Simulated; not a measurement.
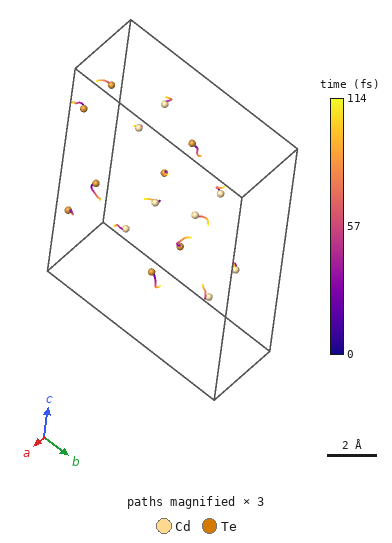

A Born-Oppenheimer molecular dynamics run of a 16-atom cell of CdTe, 114 fs long. It starts from the last geometry of an earlier run, with fresh velocities. Lines trace each atom's path, coloured by time; spheres stand at the starting positions. The excursions are magnified 3 times. Seen slightly off an axis in the simulation cell.

These are results of an electronic-structure code, DFT PBE, scalar-relativistic, plane waves, PAW, not measurements. Settings: plane-wave cutoff 420 eV; k-point mesh 4 × 4 × 4; Fermi-Dirac smearing 0.05 eV; Langevin thermostat (NVT); set temperature 450 K; time step 3 fs; friction 0.02 per fs.

### How do the atoms move?

In the second half of the run the atoms are, in the root-mean-square, this far from where they began (common drift taken out): Te 0.19 Å, Cd 0.12 Å. The run lasts only 114 fs, too short to tell vibration from diffusion.

Time and hardware: the PBE dynamics run behind this (16 atoms in its input) needed 11 min (wall time) on 4 threads of AMD EPYC 9R45 (Zen 5), with a peak memory of 4 GiB. The host was shared, so the time is rough. The program was a development build.
